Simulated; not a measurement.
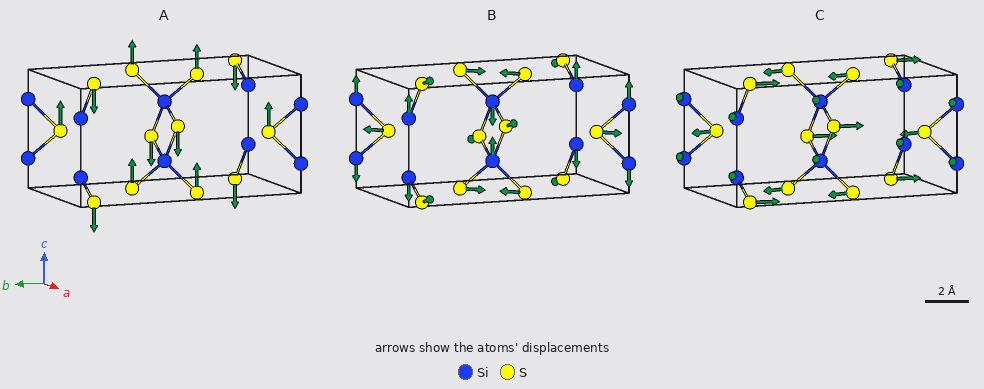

Modes of solid SiS2, space group Ibam (No. 72), at the zone centre. The green arrows are the displacements of the atoms (eigenvector over the root of the mass), of arbitrary overall length and sign. The picture is a ball-and-stick view of the conventional cell (2 times the calculation's cell), seen from a free direction. Lengths and directions refer to the drawn axes.

These are results of an electronic-structure code, DFT PBE, scalar-relativistic, plane waves, PAW, not measurements.

Frequencies are those without the non-analytic (LO–TO) term.

Q: Which are infrared-active and which Raman-active?

A: A is A_u, silent by symmetry (neither infrared- nor Raman-active) (353 cm⁻¹). B is B₁g, Raman-active by symmetry (342 cm⁻¹). C is B₃u, infrared-active by symmetry (171 cm⁻¹). The crystal has a centre of inversion, so no mode is both.

Run time: a run of the PBE phonon calculation behind this took 33 min on one thread of Arm Neoverse V1, with a peak memory of 2 GiB. The host was shared, and the program was a development build.
